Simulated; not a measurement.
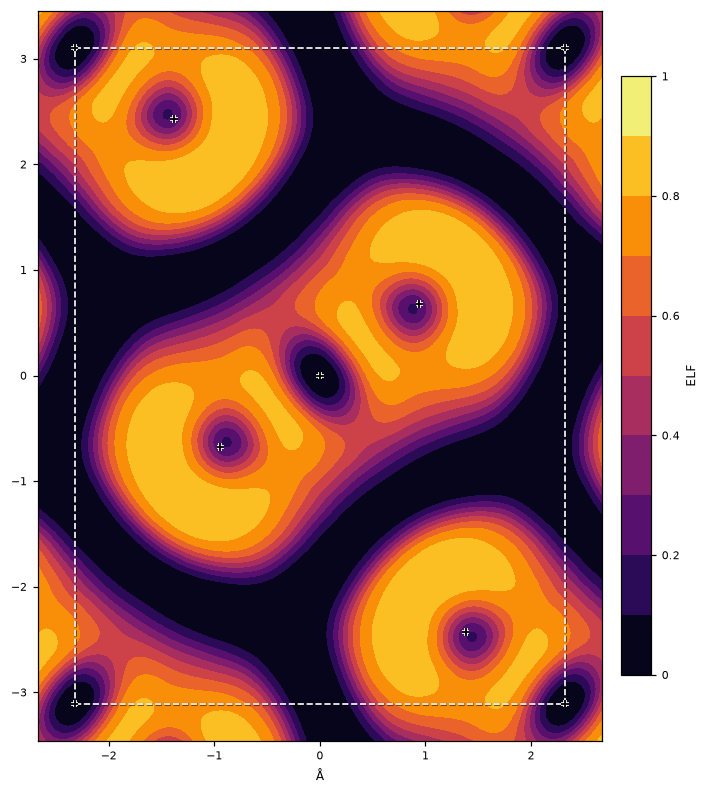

The ELF on a plane through atoms (crosses mark nuclei in the plane).

These are results of an electronic-structure code, DFT LDA, scalar-relativistic, plane waves, PAW, not measurements.

Candidates:
A. Pt8CO (slab), a = 5.51 Å, b = 2.75 Å, c = 26.89 Å, α = 90.00°, β = 90.00°, γ = 120.00°. 
B. CO2, a = 5.13 Å, b = 4.64 Å, c = 6.21 Å, α = 90.00°, β = 90.00°, γ = 90.00°. Space group Cmce; a cell that goes back to a database of computed crystals (as listed there, or changed since), not necessarily the ambient phase.
C. Pt (slab), a = 5.51 Å, b = 2.75 Å, c = 23.74 Å, α = 90.00°, β = 90.00°, γ = 120.00°. 

> Which candidate gave the map?

Candidate B: CO2 on the (100) plane of the conventional cell, which holds C and O. C–O (1.16 Å): the ELF peaks at about 0.80 between the atoms (inside overlapping PAW spheres, so only a guide) (a short, multiple covalent bond).

Wall times: LDA cell relaxation (6 atoms), 12 s on 2 threads of virtual AMD Turin (Zen 5); LDA relaxation (2 runs, 8 to 10 atoms), 1.7 to 5.5 min each on 2 threads of Arm Neoverse V2. This isn't a like-for-like benchmark. The hosts were shared, so the times are rough. The program was a development build.
